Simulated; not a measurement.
MoC: several calculations on one system

### Relaxation

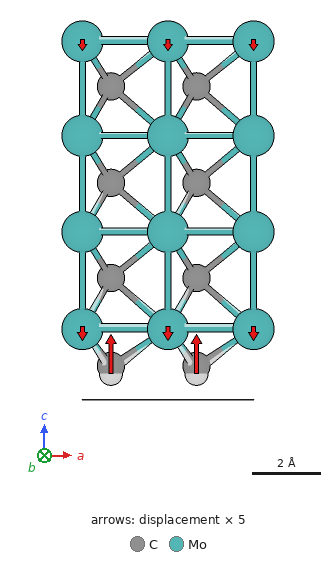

This is a relaxation of a slab of composition MoC (cut from the P-6m2 phase). The starting structure is drawn faded, the final one solid; red arrows show the displacements, magnified 5 times.

The picture is a ball-and-stick view of the 2 × 3 repeat of the cell, outlined in the plane, without the vacuum, seen along the b axis.

Case: (0 0 1) slab, atoms relaxed. The slab is the (0 0 1) face of MoC.

Method: DFT PBE, scalar-relativistic, plane waves, PAW.

Input
```yaml
crystal:
  lattice:
    - [2.9164449602, 0.0, 0.0]
    - [-1.4582224801, 2.5257154243, 0.0]
    - [0.0, 0.0, 24.8839868243]
  atoms:
    - { symbol: C, position: [0.3333333333, 0.6666666667, 0.3013986486] }
    - { symbol: Mo, position: [0.0, 0.0, 0.3581418918] }
    - { symbol: C, position: [0.3333333333, 0.6666666667, 0.4148851351] }
    - { symbol: Mo, position: [0.0, 0.0, 0.4716283784] }
    - { symbol: C, position: [0.3333333333, 0.6666666667, 0.5283716216] }
    - { symbol: Mo, position: [0.0, 0.0, 0.5851148649] }
    - { symbol: C, position: [0.3333333333, 0.6666666667, 0.6418581082] }
    - { symbol: Mo, position: [0.0, 0.0, 0.6986013514] }
basis:
  ecutwfc: 420
kpoints:
  mp_grid: { grid: [12, 12, 1] }
hamiltonian:
  xc: pbe
scf:
  occupations: { method: gaussian, width: 0.1 }
output:
  forces: true
  eigenvalues: true
  write_density: true
  write_potential: true
  elf: true
  volumetric_format: npy
relax:
  adjacent_minimum: "off"
  f_tol: 0.02
  max_steps: 60
efield:
  axis: 3
  dipole_correction: true
  ramp_width: 0.04
```

Command:
```bash
dft run input.yaml --threads 1 --pin off --max-ram 3072MiB --backend cpu --events-out ev --progress --plain --runs-dir out
```

Question: Which element moves most?

Answer: Carbon: up to 0.24 Å, against 0.09 Å for molybdenum.

Question: What happened in the run?

Answer: The largest move relative to the layer's centre is that of C1, 0.24 Å along the normal (+c). Largest moves by element: C 0.24 Å, Mo 0.09 Å. The cell doesn't change. Near-neighbour distances that change, for instance: C1–Mo2 2.197 → 2.002 Å, Mo2–C3 2.197 → 2.260 Å, C7–Mo8 2.197 → 2.143 Å, Mo2–Mo4 2.824 → 2.868 Å. Among the angles between lasting bonds that change: Mo2–C1–Mo2 83.1° → 93.5°, Mo2–C3–Mo2 83.1° → 80.4°, Mo8–C7–Mo8 83.1° → 85.7°. Over 4 accepted moves (5 points after the start) the energy falls by 0.944 eV per cell of the calculation. Largest force component: 5.1 eV/Å at the start, 0.017 eV/Å at the end. 1 step only repeated the SCF at the same geometry.

### Relaxation

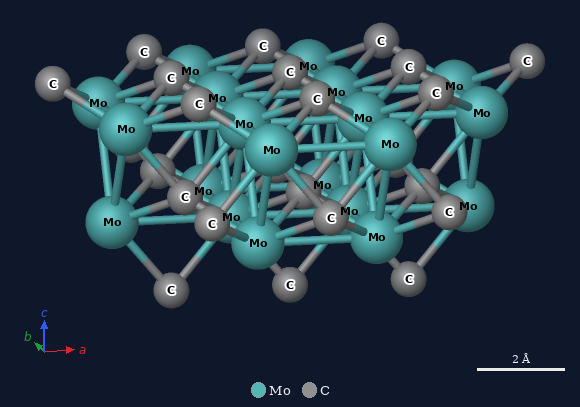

Starting structure of a slab of composition MoC (cut from the P-6m2 phase). A ball-and-stick model of the atoms within 5.8 Å of the atom that moves most (axes of the 2 × 3 repeat of the cell, outlined in the plane, without the vacuum), seen slightly off an axis.

Case: (1 0 0) slab, atoms relaxed. The slab is the (1 0 0) face of MoC.

Level of theory: DFT PBE, scalar-relativistic, plane waves, PAW.

Input
```yaml
crystal:
  lattice:
    - [2.8239962355, 0.0, 0.0]
    - [0.0, 2.9164449602, 0.0]
    - [0.0, 0.0, 25.9447668386]
  atoms:
    - { symbol: Mo, position: [0.0, 0.5, 0.289075637] }
    - { symbol: C, position: [0.5, 0.0, 0.321525539] }
    - { symbol: Mo, position: [0.0, 0.0, 0.386425343] }
    - { symbol: C, position: [0.5, 0.5, 0.418875245] }
    - { symbol: Mo, position: [0.0, 0.5, 0.483775049] }
    - { symbol: C, position: [0.5, 0.0, 0.516224951] }
    - { symbol: Mo, position: [0.0, 0.0, 0.581124755] }
    - { symbol: C, position: [0.5, 0.5, 0.613574657] }
    - { symbol: Mo, position: [0.0, 0.5, 0.678474461] }
    - { symbol: C, position: [0.5, 0.0, 0.710924363] }
basis:
  ecutwfc: 420
kpoints:
  mp_grid: { grid: [12, 12, 1] }
hamiltonian:
  xc: pbe
scf:
  occupations: { method: gaussian, width: 0.1 }
output:
  forces: true
  eigenvalues: true
relax:
  adjacent_minimum: "off"
  f_tol: 0.02
  max_steps: 60
efield:
  axis: 3
  dipole_correction: true
  ramp_width: 0.04
```

Run as
```bash
dft run input.yaml --threads 1 --pin off --max-ram 3072MiB --backend cpu --events-out ev --progress --plain --runs-dir out
```

> Where does the relaxation end?

Over 4 geometry steps the energy falls by 0.357 eV per cell of the calculation. Largest force component: 2.4 eV/Å at the start, 0.0016 eV/Å at the end. The largest move relative to the layer's centre is that of C10, 0.23 Å along the normal (−c). By element the largest moves are C 0.23 Å, Mo 0.09 Å. The lattice vectors keep their values. Near-neighbour distances that change, for instance: Mo9–C10 2.197 → 2.112 Å, C8–Mo9 2.197 → 2.227 Å, Mo7–Mo9 2.916 → 2.930 Å, Mo7–C8 2.197 → 2.189 Å. Bond angles that change, for instance: Mo9–C10–Mo9 134.9° → 148.0°, Mo9–C10–Mo9 83.1° → 87.3°, Mo9–C10–Mo9 80.0° → 83.9°.

After the run, drawn alike:

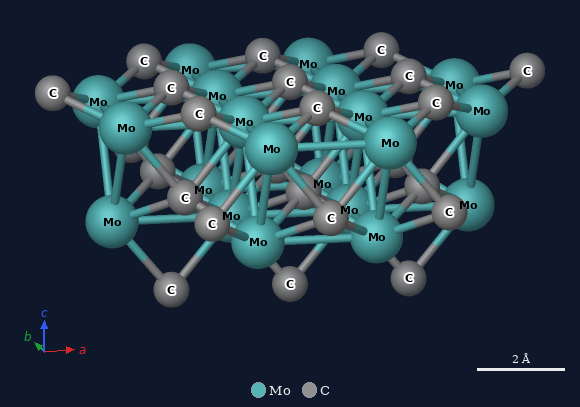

### A change

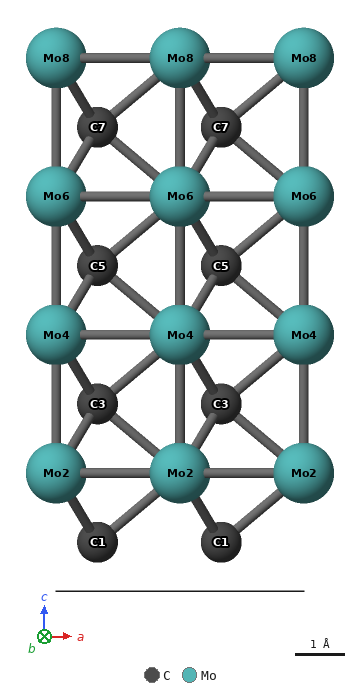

The starting point is a (0 0 1) slab of MoC as cut from the relaxed bulk. The picture is a ball-and-stick view of the 2 × 2 repeat of the cell, outlined in the plane, without the vacuum, seen along the b axis.

Method: DFT PBE, scalar-relativistic, plane waves, PAW. (plane-wave cutoff 420 eV; occupations gaussian; smearing width 0.1 eV; no spin polarisation) The k-mesh is chosen for each cell (12×12×12, 12×12×1).

The variant: The atoms of the slab are relaxed at the bulk's in-plane cell.

Input

The input is the one shown above.

### Predict the response.

The surface energy (mean of the two faces) falls from 5.44 to 4.41 J/m². The top spacing, between the Mo and C planes, goes from 1.41 to 1.33 Å (−6.1 %), the bottom one (C to Mo) from 1.41 to 1.08 Å (−23.2 %). The lattice vectors keep their values. C1 moves most relative to the layer's centre: 0.24 Å along the normal (+c). By element the largest moves are C 0.24 Å, Mo 0.09 Å. Some distances before and after: C–Mo 2.197 → 2.002 to 2.260 Å, Mo–Mo 2.824 → 2.784 to 2.868 Å.

The changed structure in the same view:

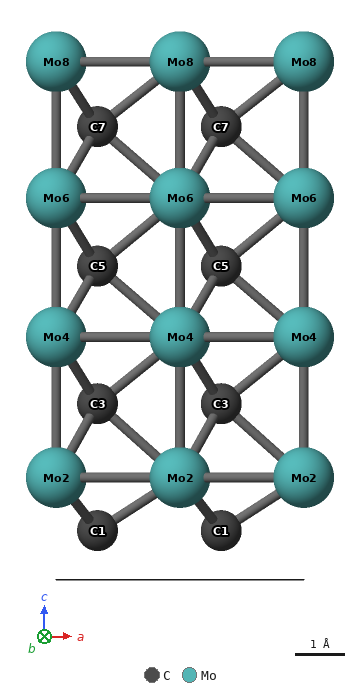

Wall-clock times, where recorded: PBE single point (2 runs, 2 to 8 atoms), 3.3 to 24 s each; PBE relaxation (2 runs, 8 to 10 atoms), 2.1 to 5.2 min each. They ran on one thread (processor not recorded). The times give a sense of scale, and aren't a controlled comparison. The program was a development build.
